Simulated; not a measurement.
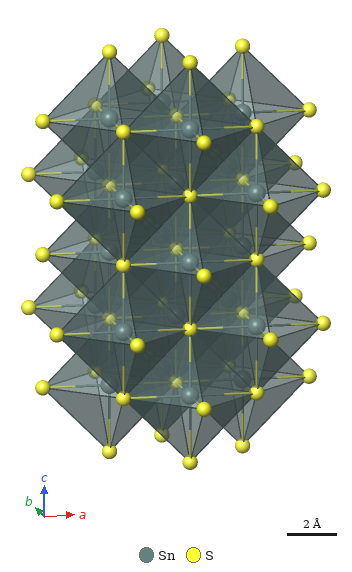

A crystal of SnS (set up in Fm-3m), before the relaxation. The picture is a polyhedral view of the conventional cell (4 times the calculation's cell), repeated 1 × 1 × 2 with one cell outlined, seen slightly off an axis. Lengths and directions refer to the drawn axes.

Case: relaxed at 8 GPa.

Level of theory: DFT PBEsol, scalar-relativistic, plane waves, PAW.

Input
```yaml
crystal:
  lattice:
    - [0.0, 2.8272813072, 2.8272813072]
    - [2.8272813072, 0.0, 2.8272813072]
    - [2.8272813072, 2.8272813072, 0.0]
  atoms:
    - { symbol: Sn, position: [0.5, 0.5, 0.5] }
    - { symbol: S, position: [0.0, 0.0, 0.0] }
basis:
  ecutwfc: 420
kpoints:
  mp_grid: { grid: [8, 8, 8] }
hamiltonian:
  xc: pbesol
scf:
  occupations: { method: fixed }
output:
  forces: true
  stress: true
  eigenvalues: true
relax:
  adjacent_minimum: "off"
  f_tol: 0.001
  max_steps: 60
  cell: { stress_tol: 0.02, p_target: 8.0 }
```

Command:
```bash
dft run input.yaml --threads 1 --pin off --max-ram 3072MiB --backend cpu --events-out ev --progress --plain --runs-dir out
```

Q: What does the optimiser find from here?

A: No atom moves by more than 0.005 Å relative to the cell. The drawn cell changes as follows: a = b = c 5.655 → 5.541 Å (−2.0 %); the volume changes by −5.9 %. Near-neighbour distances that change, for instance: Sn1–S2 2.827 → 2.771 Å. The space group stays Fm-3m (No. 225). The energy rises by 44.7 meV per atom in 3 accepted moves (5 points after the start). With the target pressure of 8 GPa, the enthalpy E + pV changes by −21.8 meV per atom. All forces vanish by symmetry, so only the cell relaxes. The pressure goes from 3.00 to 8.00 GPa. The line search rejected the trial step at point 1 of the run. The SCF was repeated once at an unchanged geometry on a basis and grid sized afresh for the cell, which shifted the energy by 0.3 meV per atom at most. Cost: 8.3 s on 1 thread of Arm Neoverse V2, with other jobs on the host, peak memory 0.3 GiB.

The end point in the same view:

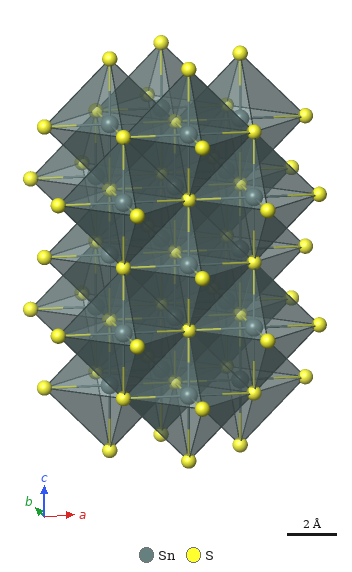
